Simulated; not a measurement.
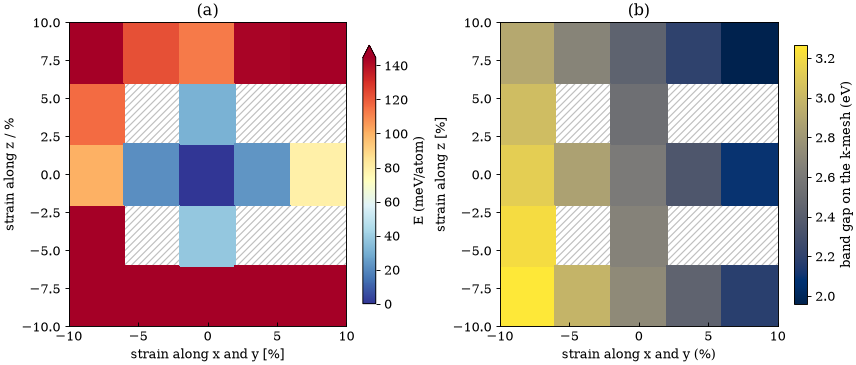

LiMgBN₂ (I-4m2, No. 119; 5 atoms in the cell). 
- The cell is strained homogeneously, by one strain along x and y and another along z, with fractional coordinates fixed (x along [1 0 0], z along [0 0 1] of the conventional cell).
- Coordinates scanned: (1) strain along x and y; (2) strain along z.
- The scan uses a 5 × 5 grid. At 6 points there is no value.
- Points are written as (first, second).
- All energies are given in meV/atom relative to the lowest grid point.
- The reference cell is the one listed in the database, not relaxed at this level.
- Theory: DFT PBE, scalar-relativistic, plane waves, PAW. Settings: cutoff 420 eV, k-mesh 8×8×8, gaussian smearing 0.05 eV, no spin polarisation.

Panel (a) is the energy; panel (b) is the computed band gap on the k-mesh, in eV.

Drawn: one coloured cell a grid point, one colour for all values above the top of the scale, hatched blanks where no value was computed.

### How does the band gap on the k-mesh vary over the map, and what is it at the lowest grid point?

It runs from 1.96 eV at (8 %, 8 %) to 3.27 eV at (−8 %, −8 %). At the lowest grid point, (0 %, 0 %), it is 2.60 eV.
